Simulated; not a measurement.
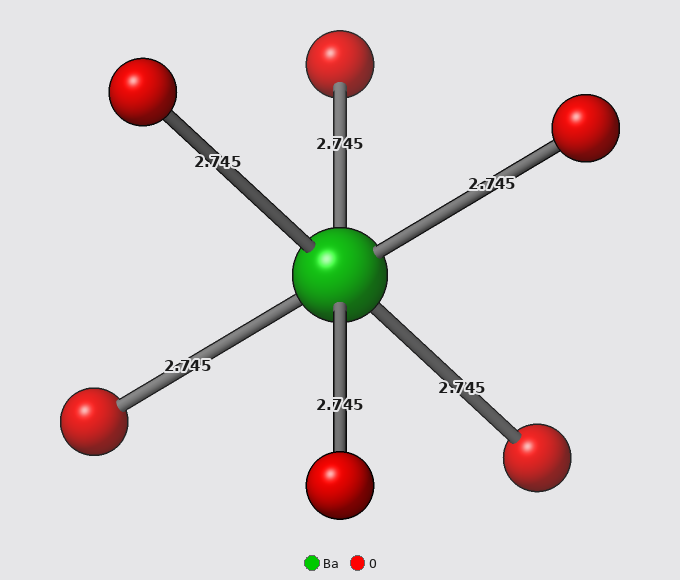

The surroundings of site Ba1 (at 0.000, 0.000, 0.000) in BaO (Fm-3m), with bond lengths in Å.

Origin of the cell: the geometry relaxed with DFT, PBEsol, plane waves, PAW.

```yaml
crystal:
  lattice:
    - [5.48991, 0.00000, 0.00000]
    - [0.00000, 5.48991, 0.00000]
    - [0.00000, 0.00000, 5.48991]
  atoms:
    - { symbol: Ba, position: [0.00000, 0.00000, 0.00000] }
    - { symbol: O, position: [0.50000, 0.00000, 0.00000] }
    - { symbol: Ba, position: [0.00000, 0.50000, 0.50000] }
    - { symbol: O, position: [0.50000, 0.50000, 0.50000] }
    - { symbol: Ba, position: [0.50000, 0.00000, 0.50000] }
    - { symbol: O, position: [0.00000, 0.00000, 0.50000] }
    - { symbol: Ba, position: [0.50000, 0.50000, 0.00000] }
    - { symbol: O, position: [0.00000, 0.50000, 0.00000] }
```

Bond valence s = exp((R0 − d)/b), R0 fitted to published crystal structures with b = 0.37 Å; R0 in Å: Ba2+–O 2.279.

> Calculate the bond-valence sum of Ba1 from the bonds drawn.

6 × 0.284 = 1.70 v.u., against a formal valence of 2: underbonded (bonds long for this ion) by 0.30.

> And over the whole structure?

| site | x, y, z | formal valence | bond-valence sum | difference |
| --- | --- | --- | --- | --- |
| Ba1 | 0.000, 0.000, 0.000 | +2 | 1.71 | -0.29 |
| O1 | 0.500, 0.000, 0.000 | −2 | 1.71 | -0.29 |

These sums include all anions within 5 Å. The global instability index (root mean square of the differences over all atoms) is 0.29 v.u.: above 0.2, which by the usual rule of thumb marks a strained structure, or a parameter that doesn't suit the bond.

Cost: the PBEsol relaxation behind this (2 atoms in its input) took 3 s on 2 threads of AMD EPYC 7R13 (Zen 3), with a peak memory of 0.52 GiB. Launch command: `dft run input.yaml --threads 2 --pin off --max-ram 20275MiB --backend cpu --events-out ev --progress --plain --runs-dir out`. The host was shared, so the time is rough. The program was a development build.
